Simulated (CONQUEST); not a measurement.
# Energy of TiRh along an even scaling of the cell

System: TiRh (Pm-3m, 2 atoms in the cell).
Method: Kohn-Sham DFT of a periodic cell, PBE, PseudoDojo NC PBE, no spin polarisation (CONQUEST 1.3).

The 7 runs differ only in the geometry, by an even scaling of the cell at fixed fractional positions. The structure derives from a Materials Project entry.

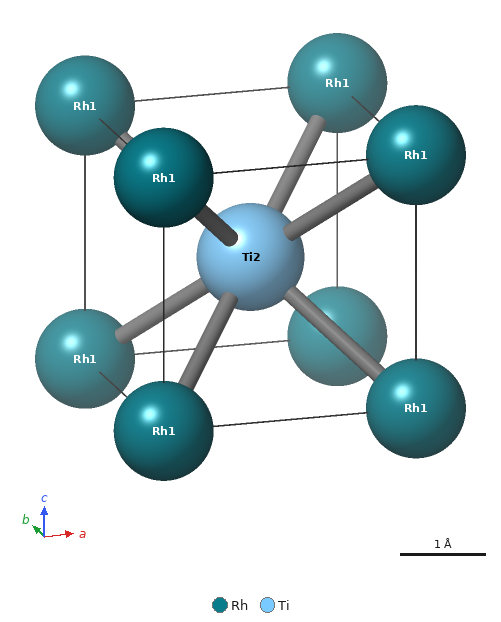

Figure 1. The structure of run 4 (ball-and-stick view of the cell of the calculation, seen slightly off an axis; atoms are numbered from 1 in the order of the input).

### Input of run 4
```
IO.Title TiRh
IO.Coordinates coords.dat
IO.FractionalAtomicCoords T
IO.Iprint 2
IO.Iprint_init 1
General.NumberOfSpecies 2
General.PseudopotentialType hamann
AtomMove.TypeOfRun static
AtomMove.FullStress T
Grid.PointsAlongX 36
Grid.PointsAlongY 36
Grid.PointsAlongZ 36
DM.SolutionMethod diagon
Diag.MPMesh T
Diag.GammaCentred T
Diag.MPMeshX 9
Diag.MPMeshY 9
Diag.MPMeshZ 9
Diag.kT 0.00183747
minE.SCTolerance 1e-6
SC.MaxIters 100
IO.AtomChargeOutput T
%block ChemicalSpeciesLabel
1 102.910 Rh
2 47.880 Ti
%endblock
```

Command:
```bash
OMP_NUM_THREADS=1 Conquest
```

Lattice vectors (Å) and fractional positions of run 4:
```
   3.115202    0.000000    0.000000
   0.000000    3.115202    0.000000
   0.000000    0.000000    3.115202
Rh  0.000000  0.000000  0.000000
Ti  0.500000  0.500000  0.500000
```

Run 6 has the same physical settings and fractional positions; its lattice vectors (Å) are:
```
   3.156196    0.000000    0.000000
   0.000000    3.156196    0.000000
   0.000000    0.000000    3.156196
```

### Results, with one run withheld

| run | volume per atom (Å³) | free energy per atom, from the lowest run given (meV) | pressure (GPa) |
| --- | --- | --- | --- |
| 1 | 14.209 | 39.67 | 14.09 |
| 2 | 14.511 | 17.66 | 8.65 |
| 3 | 14.813 | 5.16 | 4.71 |
| 4 | 15.116 | 0.00 | 0.22 |
| 5 | 15.418 | 3.01 | −3.06 |
| 6 | 15.720 | ? | ? |
| 7 | 16.023 | 26.29 | −9.20 |

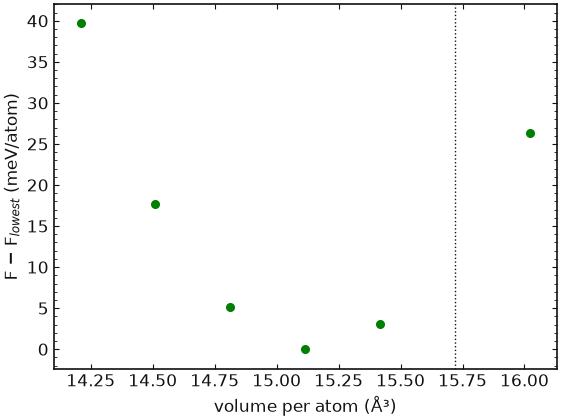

Figure 2. Free energy per atom of the runs given; the dotted line marks run 6.

Fit the runs given and predict run 6.

A cubic polynomial in V^(−2/3) (the Birch–Murnaghan form), fitted to the 6 runs given, misses them by at most 0.30 meV per atom. With x = V^(−2/3) − 0.16445 Å⁻², it reads F = 1.2366 + 1733 x + 7.5902e+05 x² + 2.7347e+06 x³ (meV per atom). At run 6 it gives 11.75 meV per atom, and the run itself gives 11.29. The slope of the fit gives a pressure −dF/dV of −6.27 GPa there, and the run prints −6.05 GPa. The two needn't agree exactly: the fit is approximate, and the printed stress carries an error of its own. The fit has its minimum at 15.154 Å³ per atom, where V d²F/dV² gives 188 GPa: the bulk modulus at this level, since symmetry fixes the shape and the positions.

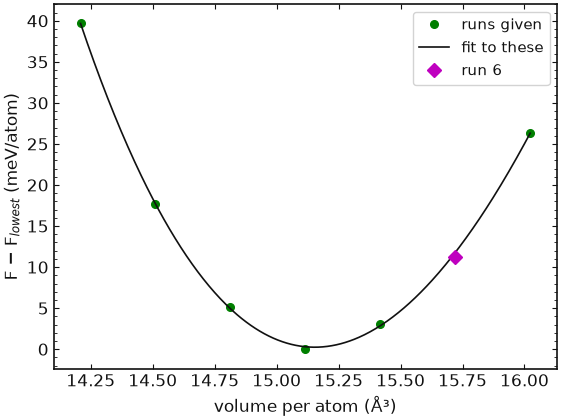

Figure 3. The fit and the withheld run.

### Some lines of the output (run 6)
```
[...]
          DFT Total Energy                 :      -176.672557525769463 Ha
          Free Energy (E-TS)               :      -176.682497826413567 Ha
          DFT Total Energy                 :      -176.677037904717281 Ha
          Free Energy (E-TS)               :      -176.682106421069250 Ha
          DFT Total Energy                 :      -176.680784673870676 Ha
          Free Energy (E-TS)               :      -176.682080230928506 Ha
          DFT Total Energy                 :      -176.680994727982124 Ha
          Free Energy (E-TS)               :      -176.682080520101664 Ha
          DFT Total Energy                 :      -176.680996059820217 Ha
          Free Energy (E-TS)               :      -176.682080603190798 Ha
          DFT Total Energy                 :      -176.680995887740920 Ha
      | Free Energy as E-TS      =      -176.682080603190798 Ha
      |* DFT total energy        =      -176.680995887740920 Ha
    force: Average pressure:     -6.05272995 GPa
```

Notes: With a small basis of atomic orbitals these values can differ much from converged plane-wave results.

Timing: 7 timed runs behind this (PBE equation of state) took 83 to 91 s of wall time each (median 88 s), on one thread of AMD EPYC 9B45 (Zen 5). The hosts were shared, so the times are rough.
